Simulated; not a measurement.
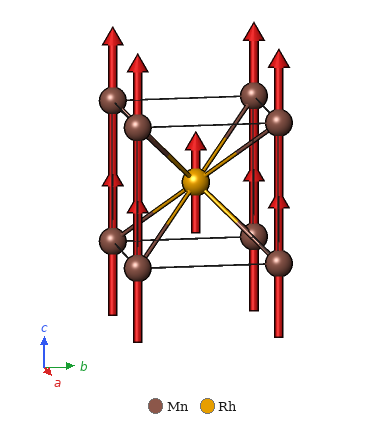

The crystal in a ball-and-stick representation, seen slightly off an axis. The wireframe shows the simulation cell. Arrows are the site magnetic moments above 0.25 μB; longer means larger, and red and blue are up and down (without spin-orbit coupling the axis itself is arbitrary).

This is the state reached for MnRh. Run with DFT PBEsol, scalar-relativistic, plane waves, PAW and these settings: a kinetic-energy cutoff of 420 eV, an 18×18×18 mesh of k-points, Gaussian smearing of 0.1 eV, collinear spins.

Classify the order and state the moments.

Ferromagnetic (within this cell). Site moments: 1 Mn +2.9 μB and 1 Rh +0.7 μB. The net spin moment of the whole cell is 3.7 μB.

The starting point was a structure as deposited in the Crystallography Open Database. Later steps of the study changed the cell or its atoms. It went into a calculation with the program.

At this level of theory the run's own cell isn't at rest (compressed, at 59 GPa), so its distances can differ from those at equilibrium, the more so the softer the solid, and its magnetic state may change on relaxation.

The PBEsol single point behind this (2 atoms in its input) needed 17 s of wall time on one thread of Arm Neoverse V2, with a peak memory of 0.45 GiB. Command: `dft run input.yaml --threads 1 --pin off --max-ram 2560MiB --backend cpu --events-out ev --progress --plain --runs-dir out`. The host was shared with other jobs. The program was a development build.
